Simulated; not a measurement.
**SnO2: single-point calculation**

The run: single-point calculation of SnO2 (P4₂/mnm, 6 atoms in the cell). Method and program: DFT, LDA, plane waves, PAW, no spin polarisation.

The structure derives from an entry of the Crystallography Open Database. The geometry comes from this level: r2SCAN.

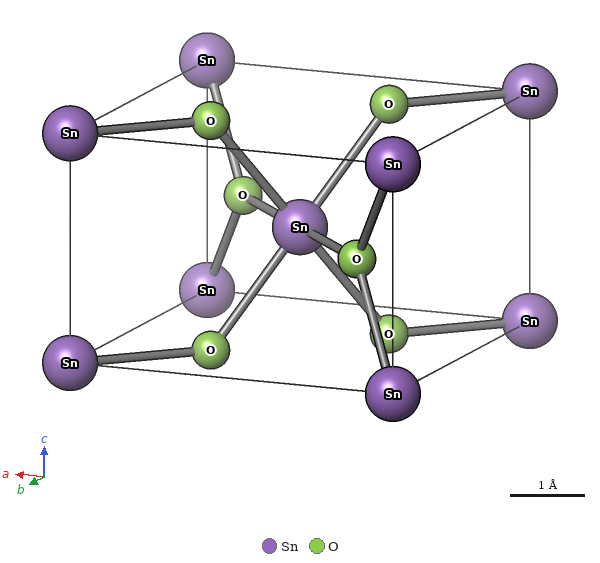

**Figure 1.** The input geometry (ball-and-stick view of the cell of the calculation, seen at an oblique angle). Near neighbours in the crystal (not all of them lie inside the picture): Sn has 6 O at 2.06 to 2.07 Å; O has 3 Sn at 2.06 to 2.07 Å.

Key numbers

```json
{"quantity": "outcome", "value": "converged"}
{"quantity": "space group (tolerance 0.01 Å)", "value": "P4₂/mnm (136)"}
{"quantity": "electrons treated", "value": "52"}
{"quantity": "free energy", "value": "−13980.3458 eV"}
{"quantity": "Fermi energy", "value": "8.958 eV"}
{"quantity": "gap on the k-point mesh", "value": "0.95 eV"}
{"quantity": "pressure", "value": "−3.80 GPa"}
{"quantity": "largest force (length of the vector)", "value": "0.076 eV/Å"}
{"quantity": "hardware", "value": "4 threads of Arm Neoverse V2, 24 GiB of memory available, shared host"}
{"quantity": "wall time", "value": "2 s (CPU time 7.2 s)"}
{"quantity": "peak memory", "value": "0.4 GiB"}
```

Input
```yaml
crystal:
  lattice:
    - [4.760494905, 0.0, 0.0]
    - [0.0, 4.760494905, 0.0]
    - [0.0, 0.0, 3.2001628095]
  atoms:
    - { symbol: Sn, position: [0.0, 0.0, 0.0] }
    - { symbol: Sn, position: [0.5, 0.5, 0.5] }
    - { symbol: O, position: [0.3058809151, 0.3058809151, 0.0] }
    - { symbol: O, position: [0.1941190849, 0.8058809151, 0.5] }
    - { symbol: O, position: [0.6941190849, 0.6941190849, 0.0] }
    - { symbol: O, position: [0.8058809151, 0.1941190849, 0.5] }
kpoints:
  mp_grid: { grid: [6, 6, 8] }
  band_path:
    path:
      - [0.0, 0.0, 0.0]
      - [0.0, 0.5, 0.0]
      - [0.5, 0.5, 0.0]
      - [0.0, 0.0, 0.5]
      - [0.0, 0.5, 0.5]
      - [0.5, 0.5, 0.5]
    npoints: 1
hamiltonian:
  xc: lda
scf:
  occupations: { method: fixed }
  n_extra_bands: 5
output:
  forces: true
  stress: true
  eigenvalues: true
  write_density: true
  write_potential: true
  elf: true
  volumetric_format: npy
```

Launch command:
```bash
dft run input.yaml --threads 4 --pin off --max-ram 9216MiB --backend cpu --events-out ev --progress --plain --runs-dir out
```

Output
```
scf.n_extra_bands = 5 over 26 filled bands (N_el = 52.0): the run solves 31 bands
Engine: dft, aarch64-unknown-linux-gnu
Pseudopotentials: kind: paw
Pseudopotential: Sn, paw, valence charge 14, recommended cutoff 420 eV (normal), Sn.paw
Pseudopotential: O, paw, valence charge 6, recommended cutoff 420 eV (normal), O.paw
Functional definition: SPW92
  exchange = slater_x
  correlation = pw_c
Crystal: 6 atoms, lattice volume = 72.523 Å³
Basis set: ecut = 420 eV, 1427 PW (Γ)
Bands: 31, of which v1, the nominal top of the filled ones, is band 26 counted from 1 (25 counted from 0)
Symmetry: 16 space group operations
Space group: P42/mnm (ITA 136), of the structure as read, at distance tolerance 4.2e-5 Å
k-points: 50 of 288
Non-local potential: Sn, projectors of the file, l = 0: 2, l = 1: 2, l = 2: 2, l = 3: 2
Non-local potential: O, projectors of the file, l = 0: 2, l = 1: 2, l = 2: 1
PAW form: soft (Blöchl's): semilocal exchange-correlation on the pseudo side does not see the compensation charge
PAW frozen core: Sn, regenerated for the run's functional, and the local potential with it (the file was generated under x = pbe(κ = 0.804, μ = 0.2195149727645171), c = pbe(β = 0.06672455060314922))
PAW frozen core: O, regenerated for the run's functional, and the local potential with it (the file was generated under x = pbe(κ = 0.804, μ = 0.2195149727645171), c = pbe(β = 0.06672455060314922))
PAW one-centre angular grid: Sn, 590 points (default); XC on 64 Gauss nodes
PAW one-centre angular grid: O, 110 points (default); XC on 64 Gauss nodes
Initial density: superposition of atomic densities (neutral atoms: chi_scale 0, normalization atom), corrected by the library's trained network
Initial wavefunctions: pseudopotential atomic-orbital guess
Functional: x = slater, c = lda
SCF iter   1: F=—  HF=-13980.411335 eV  |F-HF|=—  |Δ(HF+E_count)|=         —  Δρ=1.89e-2  dr2=2.19e-1  ethr=1.77e-3  ⟨swp⟩=4.5  Hψ=5870  notcnv=0  defer=148
preconditioner: auto → Resta (q_TF=auto, 2.581 Å⁻¹)  ε∞=3.8  [insulator: Δε(μ)=0.778 eV  Ē_g=18.721 eV  n_scr=18 (ndim 8)  ℏωp=31.4 eV  f_vac=0.030  ε∞_Penn≈3.8]
SCF iter   2: F=—  HF=-13980.348609 eV  |F-HF|=—  |Δ(HF+E_count)|=   6.27e-2  Δρ=4.89e-3  dr2=6.92e-3  ethr=4.21e-4  ⟨swp⟩=2.2  Hψ=2551  notcnv=0  defer=150
SCF iter   3: F=—  HF=-13980.346343 eV  |F-HF|=—  |Δ(HF+E_count)|=   2.27e-3  Δρ=2.12e-3  dr2=1.74e-3  ethr=1.33e-5  ⟨swp⟩=2.0  Hψ=2865  notcnv=0  defer=150
SCF iter   4: F=—  HF=-13980.345782 eV  |F-HF|=—  |Δ(HF+E_count)|=   5.61e-4  Δρ=3.79e-4  dr2=7.79e-5  ethr=3.35e-6  ⟨swp⟩=3.0  Hψ=2674  notcnv=0  defer=137
SCF iter   5: F=—  HF=-13980.345776 eV  |F-HF|=—  |Δ(HF+E_count)|=   6.28e-6  Δρ=7.98e-5  dr2=3.59e-6  ethr=1.50e-7  ⟨swp⟩=1.7  Hψ=1896  notcnv=0  defer=55
SCF iter   6: F=-13980.345776 eV  HF=-13980.345776 eV  |F-HF|=4.37e-8  |Δ(HF+E_count)|=   8.22e-7  Δρ=1.26e-5  dr2=9.66e-8  ethr=1.92e-10  ⟨swp⟩=14.1  Hψ=13576  notcnv=0
SCF 1 converged in 6 iterations: F = -13980.345776 eV  dr2 = 9.66e-8
  greatest PAW one-centre occupation: 0.997 electrons in one spin orbital (limit 2), on the Sn atom at site 1 (counted from 0), in its partial waves of l = 2
```

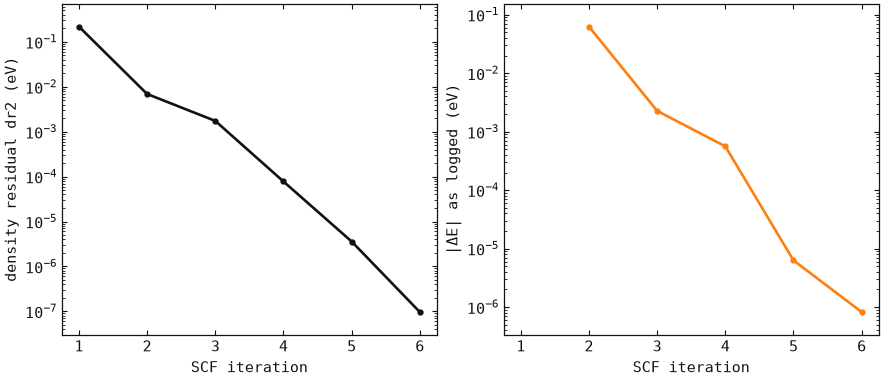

**Figure 2.** Convergence of the self-consistent field: density residual dr2 and size of the energy change against the SCF iteration. The residual falls at every step.

```
NSCF: frozen V_eff on 6 k-points
SCF converged after 6 iterations
Free energy (F): -13980.345776 eV
Harris-Foulkes:  -13980.345776 eV  (|F-HF|=4.37e-8)
Internal energy: -13980.345776 eV  (E = F + TS)
E sigma→0 (E₀):  -13980.345776 eV
Fermi energy:    8.957592 eV
--- Per-component energies (eV) ---
  E_band       = -141.982627
  E_kinetic    = 1079.010272
  E_local      = -2890.755486  (includes V_loc(G=0)·N_el)
  E_nonlocal   = 150.661057
  E_hartree    = 1488.295738
  E_xc         = -1041.394765
  E_vxc        = -563.641426  (∫ρ·V_xc dr)
  E_paw        = -8602.051632  (= ΣΔE_a)
  E_vpaw       = -893.877711  (= ΣTr[D̂ρ^β])
  E_aug_tail   = 0.010150  (compensation charges beyond the density's cutoff)
  E_ewald      = -4165.358593
  E_core_change = 1.237482  (= ΣΔE_core)
  E_smearing   = -0.000000  (= −TS)
  E_closure    = 0.000000  (closes the sum)
  Σ components = -13980.345776   (vs F -13980.345776, Δ=0.00e0)
--- Forces (eV/Å), atoms counted from 1 ---
  atom   1  Sn     0.00000000    -0.00000000    -0.00000000
  atom   2  Sn    -0.00000000    -0.00000000    -0.00000000
  atom   3  O      0.05390690     0.05390690     0.00000000
  atom   4  O     -0.05390690     0.05390690    -0.00000000
  atom   5  O     -0.05390690    -0.05390690    -0.00000000
  atom   6  O      0.05390690    -0.05390690     0.00000000
  max |Σ_I F_I| component: 6.94e-18 eV/Å
--- Stress (GPa, compression-positive) ---
       -3.790280       0.000000       0.000000
        0.000000      -3.790280       0.000000
        0.000000       0.000000      -3.832420
  P = ⅓ Tr σ = -3.8043 GPa (-38.043 kbar)
--- Band table (eV; the first three rows and the last of 50) ---
  k-point 0: bands = ["-12.0335", "-11.3063", "-11.0483", "-11.0280", "-11.0280", "-10.9406", "-10.8955", "-10.8079", "-10.7883", "-10.7883", "-9.7485", "-7.8313", "-7.8313", "-6.0832", "0.7095", "4.8242", "4.8242", "4.9714", "5.8145", "6.9099", "6.9962", "7.6843", "7.6843", "8.1656", "8.1656", "8.9576", "9.9081", "14.7819", "14.9785", "14.9785", "18.9697"]
  k-point 1: bands = ["-11.9616", "-11.2234", "-11.1642", "-11.1642", "-11.0203", "-10.9521", "-10.8893", "-10.8087", "-10.8087", "-10.8084", "-9.6581", "-7.5989", "-7.5989", "-6.1962", "0.6932", "4.8400", "4.9676", "4.9676", "5.8814", "5.9188", "6.8690", "7.1077", "7.1077", "8.1970", "8.1970", "8.8264", "10.8903", "15.0887", "15.6274", "15.6274", "18.0231"]
  k-point 2: bands = ["-11.7737", "-11.4481", "-11.4481", "-11.0956", "-10.9451", "-10.9400", "-10.8729", "-10.8483", "-10.8483", "-10.8111", "-9.3496", "-7.0786", "-7.0786", "-6.5576", "0.7120", "4.2544", "4.6682", "5.3073", "5.3073", "6.0890", "6.0890", "6.2223", "6.3971", "8.0988", "8.0988", "8.4538", "12.4750", "15.5274", "17.0462", "17.0462", "17.4270"]
  k-point 49: bands = ["-11.7870", "-11.7870", "-11.3366", "-11.3366", "-10.9022", "-10.9022", "-10.8258", "-10.8258", "-10.7882", "-10.7882", "-7.7928", "-7.7928", "-6.4672", "-6.4672", "0.8580", "0.8580", "3.8881", "3.8881", "6.3309", "6.3309", "6.5049", "6.5049", "7.9881", "7.9881", "8.1259", "8.1259", "13.4542", "13.4542", "17.5266", "17.5266", "19.5937"]
```

File bands.tsv
```
# k_distance	band_0	band_1	band_2	band_3	band_4	band_5	band_6	band_7	band_8	band_9	band_10	band_11	band_12	band_13	band_14	band_15	band_16	band_17	band_18	band_19	band_20	band_21	band_22	band_23	band_24	band_25	band_26	band_27	band_28	band_29	band_30
# fermi_ev = 8.957592
# lock_threshold_ev = 1e-6
# [0, 0, 0] at k_distance = 0.000000
# [0, 0.5, 0] at k_distance = 0.659930
# [0.5, 0.5, 0] at k_distance = 1.319860
# [0, 0, 0.5] at k_distance = 2.674387
# [0, 0.5, 0.5] at k_distance = 3.334317
# [0.5, 0.5, 0.5] at k_distance = 3.994247
# levels_relative_to = fermi_ev
# free_energy_ev = -13980.345776
# largest_residual_norms_ev = 1.038e-4 1.224e-4 6.014e-4 7.309e-4 6.396e-4 8.052e-4 5.826e-4 6.251e-4 5.788e-4 7.348e-4 4.800e-4 6.292e-4 6.175e-4 3.714e-4 1.395e-3 1.922e-3 1.125e-3 1.954e-3 9.851e-4 1.953e-3 1.435e-3 1.965e-3 7.778e-4 1.126e-3 1.505e-3 1.695e-3 1.513e-3 1.264e-3 1.451e-3 2.204e-3 4.088e-3
0.000000	-20.991071	-20.263908	-20.005940	-19.985555	-19.985555	-19.898236	-19.853122	-19.765496	-19.745894	-19.745894	-18.706068	-16.788937	-16.788937	-15.040746	-8.248118	-4.133400	-4.133400	-3.986189	-3.143058	-2.047661	-1.961412	-1.273278	-1.273278	-0.792017	-0.792017	0.000000	0.950524	5.824328	6.020885	6.020885	10.012061
0.659930	-20.654911	-20.654911	-19.994847	-19.994847	-19.977402	-19.977402	-19.805877	-19.805877	-19.755475	-19.755475	-17.933273	-17.933273	-15.741724	-15.741724	-6.659834	-6.659834	-3.137586	-3.137586	-3.007511	-3.007511	-2.009604	-2.009604	-1.228192	-1.228192	-0.640303	-0.640303	4.131751	4.131751	6.774854	6.774854	10.601289
1.319860	-20.738479	-20.738479	-19.988106	-19.988106	-19.979484	-19.979484	-19.801263	-19.801263	-19.744776	-19.744776	-16.918399	-16.918399	-16.900213	-16.900213	-5.577100	-5.577100	-3.958424	-3.958424	-3.051753	-3.051753	-2.023936	-2.023936	-1.352797	-1.352797	-0.904420	-0.904420	4.526593	4.526593	7.218462	7.218462	10.631329
2.674387	-20.731428	-20.731428	-20.278198	-20.278198	-19.857067	-19.857067	-19.789856	-19.789856	-19.751805	-19.751805	-16.940776	-16.940776	-15.339372	-15.339372	-7.326991	-7.326991	-4.294831	-4.294831	-3.810931	-3.810931	-2.698161	-2.698161	-1.672121	-1.672121	-1.255737	-1.255737	5.820337	5.820337	9.394702	9.394702	10.320353
3.334317	-20.912772	-20.912772	-20.005106	-20.005106	-19.859750	-19.859750	-19.783146	-19.783146	-19.736310	-19.736310	-17.198704	-17.198704	-15.149456	-15.149456	-7.014478	-7.014478	-5.633803	-5.633803	-4.262139	-4.262139	-1.762590	-1.762590	-1.103611	-1.103611	-0.744798	-0.744798	6.088415	6.088415	7.723150	7.723150	10.636693
3.994247	-20.744566	-20.744566	-20.294226	-20.294226	-19.859767	-19.859767	-19.783365	-19.783365	-19.745827	-19.745827	-16.750353	-16.750353	-15.424793	-15.424793	-8.099564	-8.099564	-5.069476	-5.069476	-2.626701	-2.626701	-2.452684	-2.452684	-0.969458	-0.969458	-0.831692	-0.831692	4.496654	4.496654	8.569047	8.569047	10.636150
```

File rho_z.tsv
```
# z_ang	rho[e/angstrom^3]
# format = dft-planar-average/11
# lattice	4.760494905	0.000000000	0.000000000
# lattice	0.000000000	4.760494905	0.000000000
# lattice	0.000000000	0.000000000	3.200162810
# sites	6
# site	50	0.000000000	0.000000000	0.000000000
# site	50	2.380247452	2.380247452	1.600081405
# site	8	1.456144538	1.456144538	0.000000000
# site	8	0.924102915	3.836391990	1.600081405
# site	8	3.304350367	3.304350367	0.000000000
# site	8	3.836391990	0.924102915	1.600081405
0.000000	1.190894e0
0.133340	1.113361e0
0.266680	9.154389e-1
0.400020	6.777807e-1
0.533360	4.792694e-1
0.666701	3.598969e-1
0.800041	3.217673e-1
0.933381	3.598969e-1
1.066721	4.792694e-1
1.200061	6.777807e-1
1.333401	9.154389e-1
1.466741	1.113361e0
1.600081	1.190894e0
1.733422	1.113361e0
1.866762	9.154389e-1
2.000102	6.777807e-1
2.133442	4.792694e-1
2.266782	3.598969e-1
2.400122	3.217673e-1
2.533462	3.598969e-1
2.666802	4.792694e-1
2.800142	6.777807e-1
2.933483	9.154389e-1
3.066823	1.113361e0
```

File v_z.tsv
```
# z_ang	v_es[eV]	v_tot[eV]
# format = dft-planar-average/11
# xc	lda
# density_cutoff_ev	1680
# datasets	Sn=:simpson_from_first_knot:soft:shift=-1220914	O=:simpson_from_first_knot:soft:shift=-566719
# lattice	4.760494905	0.000000000	0.000000000
# lattice	0.000000000	4.760494905	0.000000000
# lattice	0.000000000	0.000000000	3.200162810
# sites	6
# site	50	0.000000000	0.000000000	0.000000000
# site	50	2.380247452	2.380247452	1.600081405
# site	8	1.456144538	1.456144538	0.000000000
# site	8	0.924102915	3.836391990	1.600081405
# site	8	3.304350367	3.304350367	0.000000000
# site	8	3.836391990	0.924102915	1.600081405
0.000000	6.301150e0	-6.618726e0
0.133340	6.421573e0	-6.345980e0
0.266680	6.778199e0	-5.570143e0
0.400020	7.309046e0	-4.454154e0
0.533360	8.037500e0	-3.118500e0
0.666701	8.707624e0	-1.984889e0
0.800041	8.907879e0	-1.610096e0
0.933381	8.707624e0	-1.984889e0
1.066721	8.037500e0	-3.118500e0
1.200061	7.309046e0	-4.454154e0
1.333401	6.778199e0	-5.570143e0
1.466741	6.421573e0	-6.345980e0
1.600081	6.301150e0	-6.618726e0
1.733422	6.421573e0	-6.345980e0
1.866762	6.778199e0	-5.570143e0
2.000102	7.309046e0	-4.454154e0
2.133442	8.037500e0	-3.118500e0
2.266782	8.707624e0	-1.984889e0
2.400122	8.907879e0	-1.610096e0
2.533462	8.707624e0	-1.984889e0
2.666802	8.037500e0	-3.118500e0
2.800142	7.309046e0	-4.454154e0
2.933483	6.778199e0	-5.570143e0
3.066823	6.421573e0	-6.345980e0
```

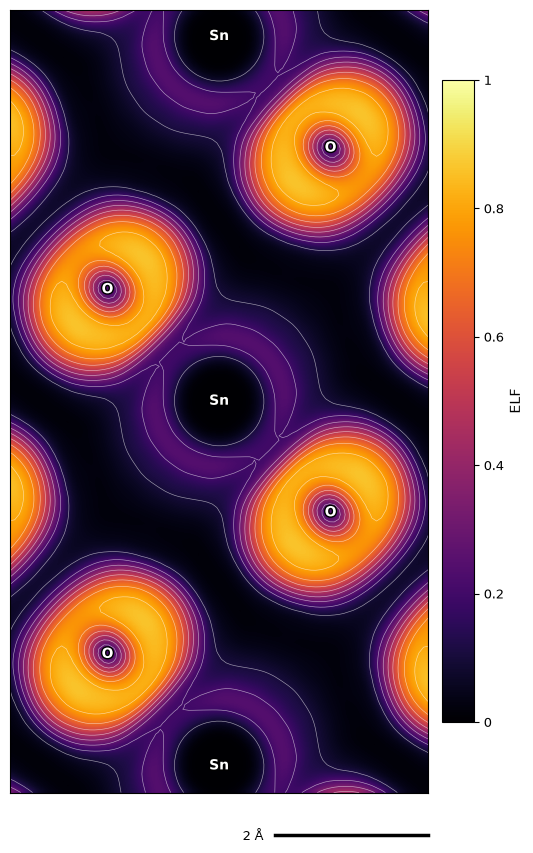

**Figure 3.** Electron localisation function on the (001) plane of the conventional cell. Atoms in the plane: Sn and O. Sn–O (2.06 Å): the ELF is about 0.25 at the midpoint. The plotted fields are those of the smooth pseudo-waves, so they aren't physical inside the PAW spheres.

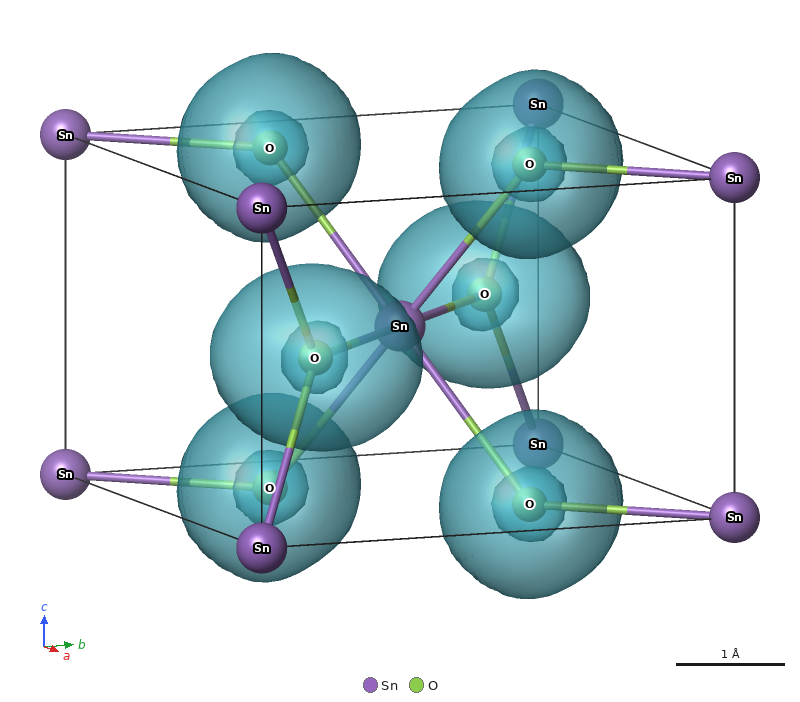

**Figure 4.** Isosurface of the electron localisation function at 0.65 (cyan), seen slightly off an axis. Only the valence region is drawn (cores and ρ < 0.01 e/Å³ removed). Sticks mark near contacts. The outline is the cell set on symmetry axes. Values along some short contacts: Sn–O (2.06 Å): the ELF is about 0.25 at the midpoint.
